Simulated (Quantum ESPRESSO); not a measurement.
## Electronic-structure run, with input and output: BiBrO (part 2 of 2)

The same run, continued: BiBrO (6 atoms in the cell); Kohn-Sham DFT of a periodic cell, LDA, PseudoDojo 0.4.1 SR LDA standard, no spin polarisation (Quantum ESPRESSO 7.5); cutoff 1142.88 eV, 7×7×4 k-mesh, fermi-dirac of 0.05 eV. The structure derives from an entry of the Crystallography Open Database.

Output, continued:
```
   -14.6670 -14.4852 -14.4833 -14.4801 -14.4632 -14.4543 -14.4375 -14.4144
   -14.4117 -14.3880 -10.7989  -8.5905  -6.3345  -5.8443  -2.4997  -0.5480
     2.3508   3.0654   4.4533   4.7676   5.2672   5.8694   6.0690   6.2381
     6.3465   6.6134   6.9517   7.0915  10.4687  10.8399  11.7714  12.3199
    12.8905  13.1789  15.4037  16.5379  16.8713  17.3849

          k = 0.1544 0.3089 0.0000 ( 10878 PWs)   bands (ev):

   -14.6588 -14.5409 -14.4773 -14.4729 -14.4485 -14.4431 -14.4376 -14.4199
   -14.4034 -14.3937 -10.4147  -8.8437  -6.0350  -5.8714  -2.6489  -1.1313
     2.3459   3.5631   3.7578   4.4305   4.9559   5.2555   5.8733   6.0396
     6.5966   6.8863   7.1026   7.2417  10.9038  11.7592  11.7688  12.3682
    12.6886  12.8371  15.6822  16.4645  16.5000  17.0953

          k = 0.1544 0.3089 0.1310 ( 10865 PWs)   bands (ev):

   -14.6587 -14.5409 -14.4774 -14.4728 -14.4486 -14.4431 -14.4376 -14.4199
   -14.4034 -14.3937 -10.4141  -8.8437  -6.0895  -5.8181  -2.6259  -1.1629
     2.3604   3.5657   3.7890   4.3426   4.8089   5.5437   5.9507   6.0757
     6.5409   6.7993   7.0133   7.2321  10.8688  11.6479  11.8522  12.3254
    12.5957  12.9257  16.1051  16.4463  16.7960  17.3071

          k = 0.1544 0.3089-0.2621 ( 10866 PWs)   bands (ev):

   -14.6587 -14.5409 -14.4775 -14.4728 -14.4486 -14.4430 -14.4376 -14.4199
   -14.4034 -14.3937 -10.4134  -8.8436  -6.1279  -5.7809  -2.6019  -1.1953
     2.3750   3.5705   3.8055   4.2612   4.8008   5.6534   5.9584   6.2705
     6.5599   6.6025   6.9716   7.1668  10.8261  11.5758  11.9713  12.1983
    12.5645  12.9793  16.3890  16.9520  17.0682  17.3294

          k = 0.1544 0.4633 0.0000 ( 10865 PWs)   bands (ev):

   -14.6408 -14.6012 -14.4670 -14.4630 -14.4544 -14.4538 -14.4175 -14.4084
   -14.3995 -14.3977  -9.8690  -9.2961  -5.8679  -5.7990  -2.4837  -1.9164
     2.5308   2.9907   4.1174   4.3368   4.6891   4.9986   6.1152   6.3508
     6.5856   6.6139   6.8683   6.9127  11.3380  11.8492  12.0109  12.0417
    12.9792  13.0393  15.8770  16.0774  16.5827  16.5970

          k = 0.1544 0.4633 0.1310 ( 10860 PWs)   bands (ev):

   -14.6408 -14.6012 -14.4670 -14.4630 -14.4544 -14.4538 -14.4174 -14.4084
   -14.3995 -14.3977  -9.8685  -9.2959  -5.8862  -5.7849  -2.4704  -1.9282
     2.5946   3.0633   4.0411   4.2009   4.6474   5.0779   6.0949   6.1677
     6.5270   6.6418   6.9975   7.1277  11.0783  11.5419  12.0950  12.2861
    12.9412  13.1012  16.2658  16.4507  16.6755  16.8046

          k = 0.1544 0.4633-0.2621 ( 10872 PWs)   bands (ev):

   -14.6407 -14.6012 -14.4670 -14.4630 -14.4544 -14.4538 -14.4173 -14.4083
   -14.3995 -14.3977  -9.8680  -9.2957  -5.9005  -5.7748  -2.4565  -1.9404
     2.6692   3.1439   3.9485   4.0734   4.6319   5.1240   5.9313   6.1563
     6.5830   6.6260   7.1570   7.2116  10.8786  11.3599  12.1410  12.3670
    12.9337  13.1592  16.6915  16.7010  17.1531  17.2301

          k = 0.3089 0.3089 0.0000 ( 10881 PWs)   bands (ev):

   -14.6636 -14.5905 -14.4682 -14.4469 -14.4393 -14.4360 -14.4252 -14.4164
   -14.4111 -14.4010 -10.0864  -8.9514  -5.9076  -5.7759  -2.8024  -1.6493
     2.1609   3.5007   3.6983   4.0930   5.1775   5.5231   5.5776   6.1312
     6.4564   6.6366   6.7428   6.9136  10.8005  11.7929  11.8517  12.3872
    13.1532  13.1987  15.7922  15.9478  17.2371  17.3372

          k = 0.3089 0.3089 0.1310 ( 10867 PWs)   bands (ev):

   -14.6636 -14.5905 -14.4683 -14.4469 -14.4393 -14.4359 -14.4252 -14.4165
   -14.4111 -14.4010 -10.0858  -8.9514  -5.9400  -5.7461  -2.7864  -1.6698
     2.2000   3.4403   3.7254   4.1760   4.9178   5.6084   5.8734   6.1312
     6.3151   6.3697   6.7959   7.0764  10.4856  11.8011  12.0218  12.5459
    13.0019  13.2068  15.9840  16.5424  17.2536  17.4230

          k = 0.3089 0.3089-0.2621 ( 10854 PWs)   bands (ev):

   -14.6636 -14.5905 -14.4683 -14.4468 -14.4392 -14.4359 -14.4252 -14.4165
   -14.4111 -14.4010 -10.0853  -8.9513  -5.9645  -5.7242  -2.7700  -1.6906
     2.2422   3.3913   3.7352   4.2467   4.8074   5.7583   6.0267   6.1105
     6.1317   6.1655   6.8904   7.1507  10.2233  11.7718  12.2737  12.6653
    12.7683  13.2424  16.3010  17.2701  17.3166  17.6644

          k = 0.3089 0.4633 0.0000 ( 10863 PWs)   bands (ev):

   -14.6606 -14.6362 -14.4589 -14.4486 -14.4343 -14.4280 -14.4138 -14.4089
   -14.4052 -14.4041  -9.6417  -9.2215  -5.7766  -5.7230  -2.7271  -2.2875
     2.3205   2.8008   3.8827   4.2434   5.1496   5.6520   5.7605   6.0184
     6.2538   6.3642   6.4054   6.6499  11.0297  11.3386  12.0408  12.4063
    13.4221  13.5039  15.7929  16.0711  17.3330  17.4879

          k = 0.3089 0.4633 0.1310 ( 10854 PWs)   bands (ev):

   -14.6605 -14.6362 -14.4589 -14.4486 -14.4343 -14.4280 -14.4138 -14.4089
   -14.4053 -14.4041  -9.6414  -9.2214  -5.7862  -5.7151  -2.7234  -2.2970
     2.3666   2.8173   3.8922   4.2958   5.1769   5.6404   5.6826   5.7630
     6.1327   6.2412   6.6926   6.7845  10.7370  11.3531  12.2480  12.6364
    13.2710  13.4451  16.0874  16.5583  17.3940  17.5023

          k = 0.3089 0.4633-0.2621 ( 10876 PWs)   bands (ev):

   -14.6605 -14.6362 -14.4588 -14.4485 -14.4343 -14.4281 -14.4137 -14.4090
   -14.4054 -14.4041  -9.6411  -9.2213  -5.7940  -5.7089  -2.7196  -2.3066
     2.4153   2.8297   3.9243   4.3478   5.1957   5.4509   5.4982   5.8294
     6.1564   6.1934   6.7256   6.8984  10.5282  11.3833  12.4461  12.8325
    13.0944  13.3568  16.4979  17.2753  17.5177  17.6527

          k = 0.4633 0.4633 0.0000 ( 10866 PWs)   bands (ev):

   -14.6738 -14.6657 -14.4549 -14.4513 -14.4160 -14.4131 -14.4120 -14.4099
   -14.4008 -14.3965  -9.3811  -9.2229  -5.6925  -5.6714  -2.8693  -2.6991
     2.5385   2.8731   3.6349   4.3369   4.3432   4.8673   6.1417   6.2464
     6.2774   6.3151   6.4264   6.6427  10.7342  10.8079  12.2106  12.4102
    13.5428  13.6488  16.0325  16.2544  17.9989  17.9998

          k = 0.4633 0.4633 0.1310 ( 10887 PWs)   bands (ev):

   -14.6737 -14.6657 -14.4548 -14.4512 -14.4161 -14.4132 -14.4121 -14.4100
   -14.4008 -14.3965  -9.3810  -9.2229  -5.6943  -5.6687  -2.8725  -2.7059
     2.5322   2.8103   3.7491   4.3868   4.5930   5.0387   5.7787   5.9133
     6.2235   6.3151   6.4982   6.5379  10.8098  11.1018  12.3416  12.5790
    13.2875  13.4406  16.3740  16.6600  18.0050  18.0441

          k = 0.4633 0.4633-0.2621 ( 10884 PWs)   bands (ev):

   -14.6737 -14.6656 -14.4547 -14.4511 -14.4161 -14.4132 -14.4122 -14.4101
   -14.4008 -14.3965  -9.3808  -9.2228  -5.6958  -5.6662  -2.8757  -2.7128
     2.5249   2.7561   3.8913   4.4610   4.9986   5.2981   5.3585   5.4826
     6.2152   6.3151   6.4040   6.4114  10.9211  11.4635  12.4419  12.8418
    12.9591  13.1273  16.9444  17.3450  18.0103  18.0877

     the Fermi energy is     8.4322 ev

!    total energy              =    -457.03354739 Ry
     estimated scf accuracy    <          9.5E-10 Ry
     smearing contrib. (-TS)   =      -0.00000000 Ry
     internal energy E=F+TS    =    -457.03354739 Ry

     The total energy is F=E-TS. E is the sum of the following terms:
     one-electron contribution =    -217.79347088 Ry
     hartree contribution      =     142.08346358 Ry
     xc contribution           =    -122.87070208 Ry
     ewald contribution        =    -258.45283801 Ry

     convergence has been achieved in  11 iterations

     Forces acting on atoms (cartesian axes, Ry/au):

     atom    1 type  1   force =     0.00000000    0.00000000   -0.00051071
     atom    2 type  1   force =     0.00000000    0.00000000    0.00051071
     atom    3 type  2   force =     0.00000000    0.00000000   -0.00724345
     atom    4 type  2   force =     0.00000000    0.00000000    0.00724345
     atom    5 type  3   force =     0.00000000    0.00000000   -0.00000000
     atom    6 type  3   force =     0.00000000    0.00000000    0.00000000

     Total force =     0.010269     Total SCF correction =     0.000064

     Computing stress (Cartesian axis) and pressure

          total   stress  (Ry/bohr**3)                   (kbar)     P=      -22.84
  -0.00016838   0.00000000   0.00000000          -24.77        0.00        0.00
   0.00000000  -0.00016838   0.00000000            0.00      -24.77        0.00
   0.00000000   0.00000000  -0.00012912            0.00        0.00      -18.99

=------------------------------------------------------------------------------=
   JOB DONE.
=------------------------------------------------------------------------------=
```

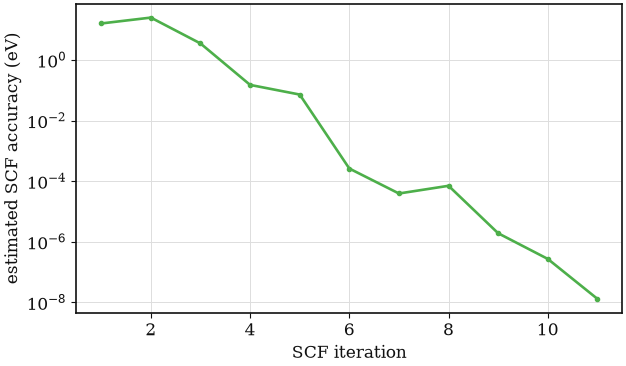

Figure 1. Convergence of the self-consistent field: estimated SCF accuracy against the iteration. The field takes 11 iterations in all.

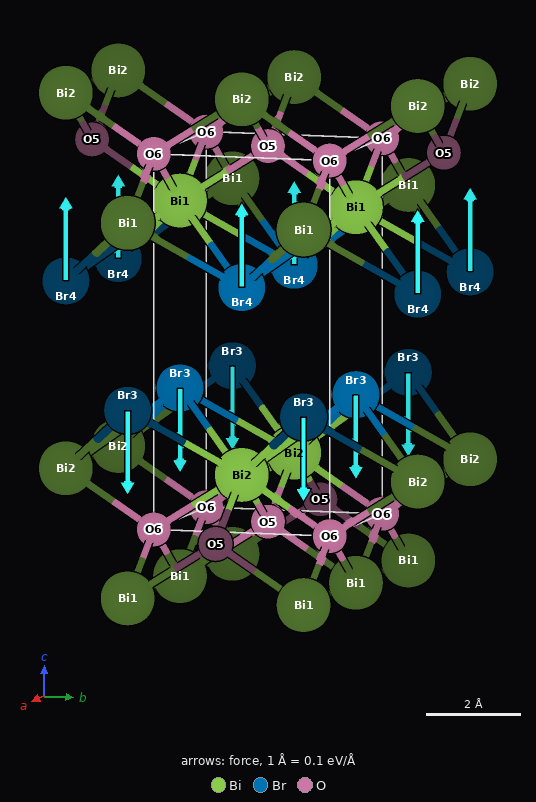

Figure 2. Forces on the atoms as teal arrows (ball-and-stick view of the cell of the calculation, seen slightly off an axis; neighbours outside the cell are drawn fainter; atoms are numbered from 1 in the order of the input). The largest act on Br3, Br4 (0.19 eV/Å). The geometry is not a stationary point of this energy.

The run was set up as follows.

Input:
```
&CONTROL
  calculation = 'scf'
  prefix = 'pwscf'
  outdir = './tmp'
  pseudo_dir = './pseudo'
  tprnfor = .true.
  tstress = .true.
  disk_io = 'low'
/
&SYSTEM
  ibrav = 0
  celldm(1) = 8
  nat = 6
  ntyp = 3
  ecutwfc = 84
  nbnd = 38
  occupations = 'smearing'
  smearing = 'fd'
  degauss = 0.00367493
/
&ELECTRONS
  conv_thr = 1.2d-09
  electron_maxstep = 120
  mixing_beta = 0.5
/
ATOMIC_SPECIES
Bi   208.9804 Bi.upf
Br    79.9040 Br.upf
O     15.9990 O.upf
CELL_PARAMETERS alat
  0.9250209380043   0.0000000000000   0.0000000000000
  0.0000000000000   0.9250209380043   0.0000000000000
  0.0000000000000   0.0000000000000   1.9079147385753
ATOMIC_POSITIONS crystal
Bi     0.5000000000    0.0000000000    0.8460000000
Bi     0.0000000000    0.5000000000    0.1540000000
Br     0.5000000000    0.0000000000    0.3470000000
Br     0.0000000000    0.5000000000    0.6530000000
O      0.5000000000    0.5000000000    0.0000000000
O      0.0000000000    0.0000000000    0.0000000000
K_POINTS automatic
7 7 4 0 0 0
```

File bands.in:
```
&CONTROL
  calculation = 'bands'
  prefix = 'pwscf'
  outdir = './tmp'
  pseudo_dir = './pseudo'
  disk_io = 'low'
  verbosity = 'high'
/
&SYSTEM
  ibrav = 0
  celldm(1) = 8
  nat = 6
  ntyp = 3
  ecutwfc = 84
  nbnd = 38
  occupations = 'smearing'
  smearing = 'fd'
  degauss = 0.00367493
/
&ELECTRONS
  conv_thr = 1d-08
  electron_maxstep = 120
  mixing_beta = 0.5
  diago_full_acc = .true.
  startingwfc = 'random'
/
ATOMIC_SPECIES
Bi   208.9804 Bi.upf
Br    79.9040 Br.upf
O     15.9990 O.upf
CELL_PARAMETERS alat
  0.9250209380043   0.0000000000000   0.0000000000000
  0.0000000000000   0.9250209380043   0.0000000000000
  0.0000000000000   0.0000000000000   1.9079147385753
ATOMIC_POSITIONS crystal
Bi     0.5000000000    0.0000000000    0.8460000000
Bi     0.0000000000    0.5000000000    0.1540000000
Br     0.5000000000    0.0000000000    0.3470000000
Br     0.0000000000    0.5000000000    0.6530000000
O      0.5000000000    0.5000000000    0.0000000000
O      0.0000000000    0.0000000000    0.0000000000
K_POINTS crystal
60
 0.0000000000  0.0000000000  0.0000000000 1
 0.0000000000  0.0833333333  0.0000000000 1
 0.0000000000  0.1666666667  0.0000000000 1
 0.0000000000  0.2500000000  0.0000000000 1
 0.0000000000  0.3333333333  0.0000000000 1
 0.0000000000  0.4166666667  0.0000000000 1
 0.0000000000  0.5000000000  0.0000000000 1
 0.0833333333  0.5000000000  0.0000000000 1
 0.1666666667  0.5000000000  0.0000000000 1
 0.2500000000  0.5000000000  0.0000000000 1
 0.3333333333  0.5000000000  0.0000000000 1
 0.4166666667  0.5000000000  0.0000000000 1
 0.5000000000  0.5000000000  0.0000000000 1
 0.4500000000  0.4500000000  0.0000000000 1
 0.4000000000  0.4000000000  0.0000000000 1
 0.3500000000  0.3500000000  0.0000000000 1
 0.3000000000  0.3000000000  0.0000000000 1
 0.2500000000  0.2500000000  0.0000000000 1
 0.2000000000  0.2000000000  0.0000000000 1
 0.1500000000  0.1500000000  0.0000000000 1
 0.1000000000  0.1000000000  0.0000000000 1
 0.0500000000  0.0500000000  0.0000000000 1
 0.0000000000  0.0000000000  0.0000000000 1
 0.0000000000  0.0000000000  0.1666666667 1
 0.0000000000  0.0000000000  0.3333333333 1
 0.0000000000  0.0000000000  0.5000000000 1
 0.0000000000  0.0714285714  0.5000000000 1
 0.0000000000  0.1428571429  0.5000000000 1
 0.0000000000  0.2142857143  0.5000000000 1
 0.0000000000  0.2857142857  0.5000000000 1
 0.0000000000  0.3571428571  0.5000000000 1
 0.0000000000  0.4285714286  0.5000000000 1
 0.0000000000  0.5000000000  0.5000000000 1
 0.0714285714  0.5000000000  0.5000000000 1
 0.1428571429  0.5000000000  0.5000000000 1
 0.2142857143  0.5000000000  0.5000000000 1
 0.2857142857  0.5000000000  0.5000000000 1
 0.3571428571  0.5000000000  0.5000000000 1
 0.4285714286  0.5000000000  0.5000000000 1
 0.5000000000  0.5000000000  0.5000000000 1
 0.4545454545  0.4545454545  0.5000000000 1
 0.4090909091  0.4090909091  0.5000000000 1
 0.3636363636  0.3636363636  0.5000000000 1
 0.3181818182  0.3181818182  0.5000000000 1
 0.2727272727  0.2727272727  0.5000000000 1
 0.2272727273  0.2272727273  0.5000000000 1
 0.1818181818  0.1818181818  0.5000000000 1
 0.1363636364  0.1363636364  0.5000000000 1
 0.0909090909  0.0909090909  0.5000000000 1
 0.0454545455  0.0454545455  0.5000000000 1
 0.0000000000  0.0000000000  0.5000000000 1
 0.0000000000  0.5000000000  0.0000000000 1
 0.0000000000  0.5000000000  0.1666666667 1
 0.0000000000  0.5000000000  0.3333333333 1
 0.0000000000  0.5000000000  0.5000000000 1
 0.5000000000  0.5000000000  0.0000000000 1
 0.5000000000  0.5000000000  0.1250000000 1
 0.5000000000  0.5000000000  0.2500000000 1
 0.5000000000  0.5000000000  0.3750000000 1
 0.5000000000  0.5000000000  0.5000000000 1
```

Command:
```bash
OMP_NUM_THREADS=1 mpirun -n 2 pw.x -nk 2 -in pw.in > pw.out
OMP_NUM_THREADS=1 mpirun -n 2 pw.x -nk 2 -in bands.in > bands.out
```

Summary:

```csv
quantity,value
outcome,converged
space group (tolerance 0.01 Å),P4/nmm (129)
electrons treated,56
free energy,−6218.2582 eV
Fermi energy,8.432 eV
gap on the k-point mesh,2.05 eV
gap on the band path,2.05 eV
pressure,−2.28 GPa
largest force (length of the vector),0.186 eV/Å
hardware,"2 threads of Arm Neoverse V2, 24 GiB of memory available, shared host"
wall time,4.4 min (CPU time 8.8 min)
peak memory,0.58 GiB
```

Notes:

Further notes kept with the run: eigenvalues not converged. Spin–orbit coupling is left out, which matters for Bi.
